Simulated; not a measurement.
## Electronic structure of Sn7CO16 (cell charge +1, with a compensating background) (cell with a defect) in real space

Input

```
crystal:
  lattice:
    - [4.827190347, -4.827190347, 0.0]
    - [-4.827190347, -4.827190347, 0.0]
    - [0.0, 4.827190347, -6.4763044993]
  atoms:
    - { symbol: C, position: [0.6394335356, 0.0559467915, 0.1080412245], spin: 0.143 }
    - { symbol: Sn, position: [0.3554238375, 0.8663951951, 0.7305266449] }
    - { symbol: Sn, position: [0.1193873225, 0.6201370406, 0.2379663006] }
    - { symbol: Sn, position: [0.8695664693, 0.3670345417, 0.7317021001] }
    - { symbol: Sn, position: [0.2742497364, 0.260936431, 0.5196167793] }
    - { symbol: Sn, position: [-0.000265651, 1.0010524452, -0.0002108744] }
    - { symbol: Sn, position: [0.7500220086, 0.7569467872, 0.5114883914] }
    - { symbol: Sn, position: [0.5166815423, 0.5109263117, 0.0195566373] }
    - { symbol: O, position: [0.2814046891, 0.1310490248, 0.2553163812], spin: 0.143 }
    - { symbol: O, position: [0.0794376127, 0.8827493171, 0.7629237305] }
    - { symbol: O, position: [0.8235192047, 0.6294147814, 0.2564117687] }
    - { symbol: O, position: [0.5780594571, 0.3869004332, 0.7714936881] }
    - { symbol: O, position: [0.8414611868, 0.1171368991, 0.2230106194], spin: 0.143 }
    - { symbol: O, position: [0.6719822613, 0.8823549863, 0.7623998622] }
    - { symbol: O, position: [0.4288448349, 0.6248519193, 0.2474991018] }
    - { symbol: O, position: [0.2017203752, 0.3844383013, 0.7668015071] }
    - { symbol: O, position: [0.7504035964, 0.4696624585, 0.5194267598], spin: 0.143 }
    - { symbol: O, position: [0.525413487, 0.1751166355, 0.0246488213], spin: 0.143 }
    - { symbol: O, position: [0.2379807439, 0.9442416465, 0.4947398202] }
    - { symbol: O, position: [-0.0070995924, 0.6934069095, -0.0037014045] }
    - { symbol: O, position: [0.7480943781, 0.0517431349, 0.5145317411], spin: 0.143 }
    - { symbol: O, position: [0.5276138831, 0.8518855061, 0.0280498282], spin: 0.143 }
    - { symbol: O, position: [0.2379569802, 0.5527623005, 0.4947563382] }
    - { symbol: O, position: [-0.0072069481, 0.3052035819, -0.0036683336] }
  host:
    lattice:
      - [4.827190347, 0.0, 0.0]
      - [0.0, 4.827190347, 0.0]
      - [0.0, 0.0, 3.2381522497]
    atoms:
      - { symbol: Sn, position: [0.5, 0.5, 0.5] }
      - { symbol: Sn, position: [0.0, 0.0, 0.0] }
      - { symbol: O, position: [0.1934234766, 0.8065765234, 0.5] }
      - { symbol: O, position: [0.8065765234, 0.1934234766, 0.5] }
      - { symbol: O, position: [0.3065765234, 0.3065765234, 0.0] }
      - { symbol: O, position: [0.6934234766, 0.6934234766, 0.0] }
total_charge: 1
basis:
  ecutwfc: 420
  xc_grid: 2
kpoints:
  mp_grid: { grid: [3, 3, 3], shift: [0.0, 0.0, 0.0] }
hamiltonian:
  xc: pbe
scf:
  occupations: { method: gaussian, width: 0.01 }
output:
  forces: true
  stress: false
  eigenvalues: true
  populations: true
  charged_corrections:
    defect_position: [0.625, 0.125, 0.25]
    epsilon: [[14.0248, 0.0, 0.0], [0.0, 14.0248, 0.0], [0.0, 0.0, 10.8937]]
  write_density: true
  write_potential: true
  elf: true
  volumetric_format: npy
magnetization:
  spin_polarized: true
relax:
  adjacent_minimum: "off"
  f_tol: 0.025
  max_steps: 45
```

Command:

```sh
dft run input.yaml --threads 4 --pin off --max-ram 10240MiB --backend cpu --events-out ev --progress --plain --runs-dir out
```

The fields are those of the run's last geometry, not of the input's.

Spin-polarised.

The calculation used DFT PBE, scalar-relativistic, plane waves, PAW.

The density is the valence pseudo-density of a PAW calculation; it isn't the true density close to the nuclei.

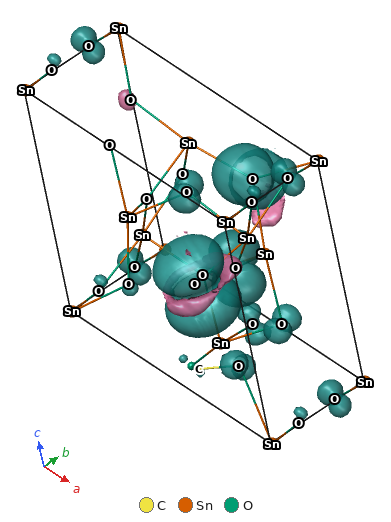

Figure 1. Isosurfaces of the spin density (up minus down) at +0.005 (teal) and −0.005 e/Å³ (pink), seen slightly off an axis. Sticks mark near contacts.

Where is the spin, and how is it ordered?

Answer. The largest spin moments sit on O: +0.6 μB in one cell of 24 atoms, with smaller moments on other sites: O (up to +0.20 μB): a single local moment. The cell of the calculation (24 atoms) carries 1.0 μB of net spin moment.

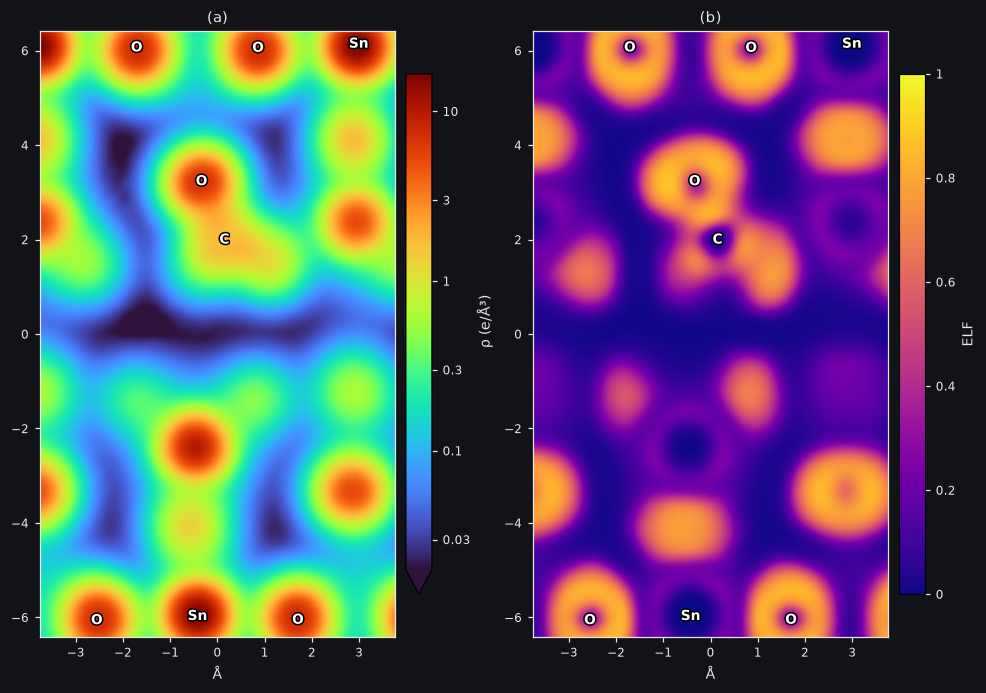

Figure 2. (a) valence pseudo-density; (b) electron localisation function on the (011) plane of the calculation cell.

Interpret the plot.

Answer. Atoms in the plane: C, Sn and O. Atoms just off the plane (Sn, 0.3 Å away and O, 0.3 Å away) can leave unmarked features too. C–O (1.33 Å): the density is about 2.5 e/Å³ at the midpoint; the ELF peaks at about 0.85 between the atoms, as expected for a shared but strongly polarised pair. Sn–O (2.13 Å): the density is about 0.56 e/Å³ at the midpoint; the ELF peaks at about 0.85 in the valence shell of O, 0.6 Å from its nucleus, and is about 0.20 at the midpoint; no localised pair shows between them. Between the atoms the lowest density in this plane is 0.01 e/Å³. The ELF also peaks beside O, away from the bonds: non-bonding electrons, paired or unpaired.

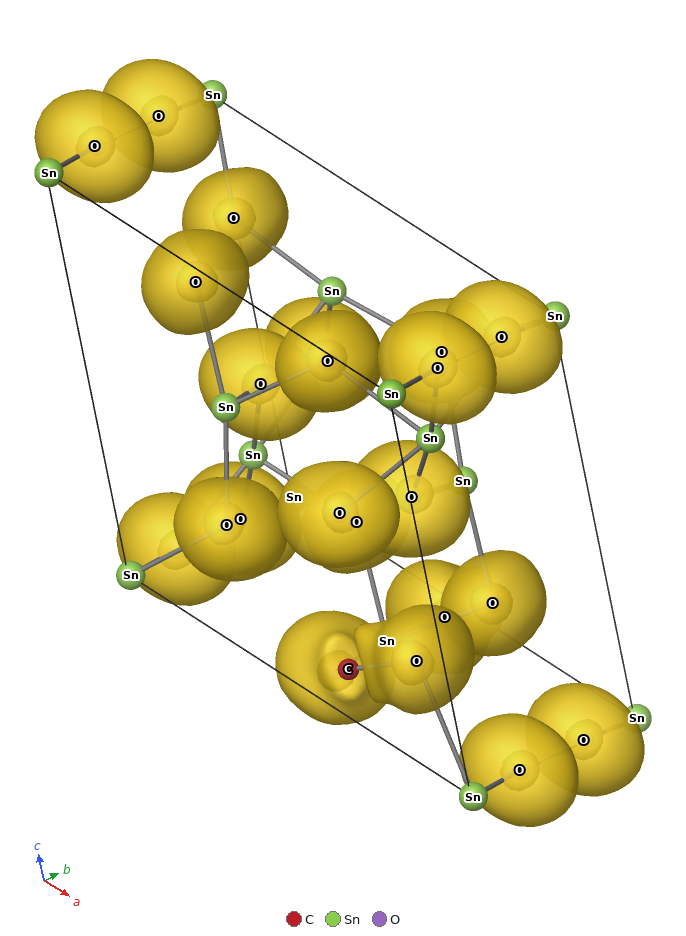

Figure 3. Isosurface of the ELF at 0.65 (yellow), seen slightly off an axis. Only the valence region is drawn (cores and ρ < 0.01 e/Å³ removed). Sticks mark near contacts.

Describe the localisation domains.

Answer. The surface consists of three regions on O in which the atom's valence shell and bonds are merged and 13 regions wrapped around O (the valence shell of each), counted in one cell of 24 atoms. Any copies at cell faces, edges or corners count once.


C–O (1.25 Å): the ELF peaks at about 0.85 between the atoms (inside overlapping PAW spheres, so only a guide) (a short, strongly polar bond). Sn–O (1.95 Å): the ELF peaks at about 0.80 in the valence shell of O, 0.6 Å from its nucleus, and is about 0.30 at the midpoint (no shared electron pair shows on this line).

The PBE relaxation behind this (24 atoms in its input) took 12 min on 4 threads of Intel Xeon 6975P-C (Granite Rapids), with a peak memory of 1.7 GiB. The machine was shared, and the program was a development build.
